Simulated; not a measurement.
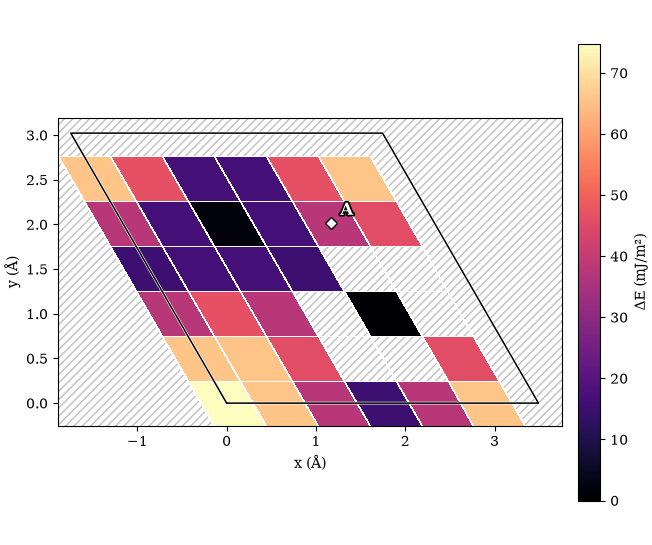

A bilayer of two ZrBr sheets (8 atoms in the cell). The upper layer of a bilayer is slid over the lower one; relaxed at each slide: the heights of all atoms; the origin of the map has Br5 above Br4. Places are given modulo a cell vector. The map is drawn in real space over the plane of the slide. Grid: 6 × 6 points; 9 points were computed and 21 follow by symmetry. At 6 points there is no value. Energies: mJ/m², counted from the lowest grid point. Level of theory: DFT PBE+D3(BJ), scalar-relativistic, plane waves, PAW. Settings: cutoff 420 eV, k-mesh 12×12×1, gaussian smearing 0.1 eV, no spin polarisation.

Drawn: one coloured cell a grid point, the outline of one cell of the plane, hatched blanks where no value was computed, the point A.

Question: Which way does the force act at A, and how strong is it?

Answer: A, at (4/6, 4/6) of the cell vectors, is not a stationary point. The computed force is 0.038 eV/Å in the plane, pointing down and left in the picture (components −0.018 and −0.033 eV/Å, for the cell of 10.55 Å², or 58 mJ/m² for each Å).

Time and hardware: the run behind this (8 atoms in its input) needed 48 min (wall time) on one thread of Intel Xeon Platinum 8488C (Sapphire Rapids). The command was `dft run input.yaml --threads 1 --pin off --max-ram 3072MiB --backend cpu --events-out ev --progress --plain --runs-dir out`. The host was shared, and the program was a development build.
